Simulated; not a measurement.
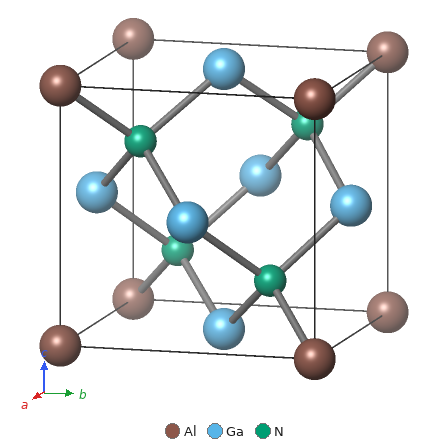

System: AlGa₃N₄, space group P-43m (No. 215). The picture shows the conventional cell.

Structure:
```xyz
8
Lattice="4.4676 0.0000 0.0000 0.0000 4.4676 0.0000 0.0000 0.0000 4.4676" Properties=species:S:1:pos:R:3 pbc="T T T"
Al    0.0000    0.0000    0.0000
Ga    2.2338    2.2338    0.0000
Ga    2.2338    0.0000    2.2338
Ga    0.0000    2.2338    2.2338
N     3.3730    3.3730    1.0946
N     3.3730    1.0946    3.3730
N     1.0946    3.3730    3.3730
N     1.0946    1.0946    1.0946
```

Input of one of the runs behind the figure:
```
crystal:
  lattice:
    - [4.4375602049, 0.0, 0.0]
    - [0.0, 4.4375602049, 0.0]
    - [0.0, 0.0, 4.4375602049]
  atoms:
    - { symbol: Al, position: [0.0, 0.0, 0.0] }
    - { symbol: Ga, position: [0.5, 0.5, 0.0] }
    - { symbol: Ga, position: [0.5, 0.0, 0.5] }
    - { symbol: Ga, position: [0.0, 0.5, 0.5] }
    - { symbol: "N", position: [0.7550434857, 0.7550434857, 0.2449565143] }
    - { symbol: "N", position: [0.7550434857, 0.2449565143, 0.7550434857] }
    - { symbol: "N", position: [0.2449565143, 0.7550434857, 0.7550434857] }
    - { symbol: "N", position: [0.2449565143, 0.2449565143, 0.2449565143] }
basis:
  ecutwfc: 420
kpoints:
  mp_grid: { grid: [6, 6, 6] }
hamiltonian:
  xc: pbesol
scf:
  occupations: { method: gaussian, width: 0.02 }
output:
  forces: true
  stress: true
  eigenvalues: true
relax:
  adjacent_minimum: "off"
  f_tol: 0.008
  max_steps: 50
  cell: { stress_tol: 0.08, p_target: 4.0 }
```

Run as:
```bash
dft run input.yaml --threads 2 --pin off --max-ram 5120MiB --backend cpu --events-out ev --progress --plain --runs-dir out
```

How it was computed, with an electronic-structure code: volume, enthalpy and cell of a crystal along a series of hydrostatic pressures at zero temperature, keeping its symmetry; changes are against the given cell; the k mesh follows the cell and the gap; plane waves with PAW datasets, Γ-centred k mesh. Level: PBEsol, no spin polarisation.

| setting | value |
| --- | --- |
| wave cutoff | 420 eV |
| occupations | Gaussian |
| k mesh at zero pressure | 6×6×6 |
| smearing width at zero pressure | 0.02 eV |

The change of b equals the change of a; the change of c equals the change of a.

What does the calculation give for the volume change, band gap and change of a against applied pressure? The applied pressure takes the values −1, 0, 1, 4, 12, 25 GPa.

The volume change falls from 0.53 % at applied pressure −1 GPa to −9.94 % at 25 GPa. The band gap stays open and runs from 2.253 eV at applied pressure −1 GPa to 3.025 eV at 25 GPa. The change of a falls from 0.18 % at applied pressure −1 GPa to −3.43 % at 25 GPa.

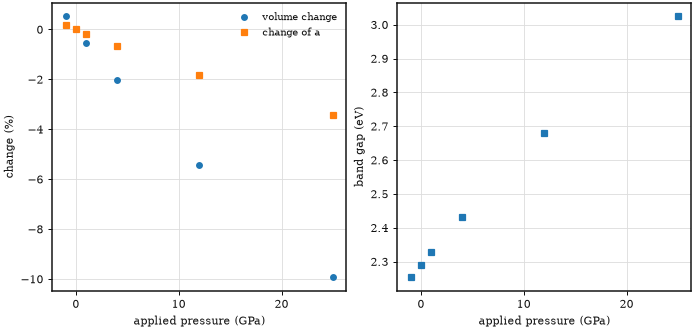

Timing: 6 timed runs behind this (inputs of 8 atoms) took 6.5 to 13 s of wall time each (median 12 s), on 2 threads of Arm Neoverse V2. Among them: PBEsol cell relaxation, 13 s. The hosts were shared, so the times are rough. The program was a development build.
